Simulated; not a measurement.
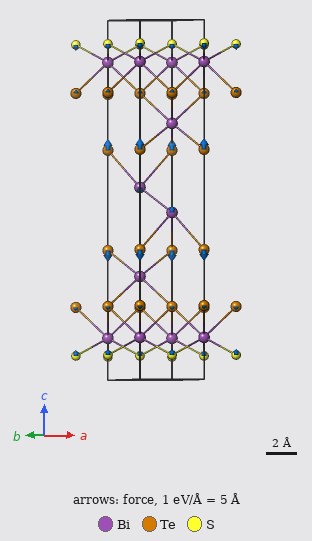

Starting geometry of crystalline Bi3Te2S (set up in P-3m1) with the computed forces as blue arrows. The picture is a ball-and-stick view of the cell of the calculation, seen from a free direction.

All numbers below come from DFT PBE, scalar-relativistic, plane waves, PAW. Set-up: plane-wave cutoff 420 eV; k-point mesh 12 × 12 × 2; occupations gaussian; smearing width 0.01 eV; no spin polarisation; cell and atoms relaxed; force threshold 0.01 eV/Å; at most 80 steps.

> Is this structure relaxed? If not, where do the atoms go?

It isn't relaxed: the largest force vector, on Te atoms, is 0.16 eV/Å. The final displacements follow the starting forces only in part (cosine between the two patterns 0.79). The energy falls by 2.3 meV per atom in 7 accepted moves (8 points after the start). Largest force component: 0.16 eV/Å at the start, 0.0028 eV/Å at the end. Pressure: −0.17 GPa at the start and 0.00 GPa at the end. The SCF was repeated once at an unchanged geometry on a basis and grid sized afresh for the cell, which shifted the energy by 0.1 meV per atom at most. The largest moves relative to the cell, 0.15 Å, are those of Te atoms. By element the largest moves are Te 0.15 Å, Bi 0.09 Å, S 0.08 Å. The volume changes by +1.9 %, with a = b 4.379 → 4.362 Å (−0.4 %), c 24.588 → 25.243 Å (+2.7 %). Near-neighbour distances that change, for instance: Bi–Te 3.597 → 3.766 Å, Bi–Te 3.308 → 3.290 Å, Bi–Te 3.104 → 3.089 Å, Bi–S 2.810 → 2.799 Å. The space group stays P-3m1 (No. 164). Cost: 20 min on 1 thread of Arm Neoverse V1 (shared host), peak memory 1.3 GiB.
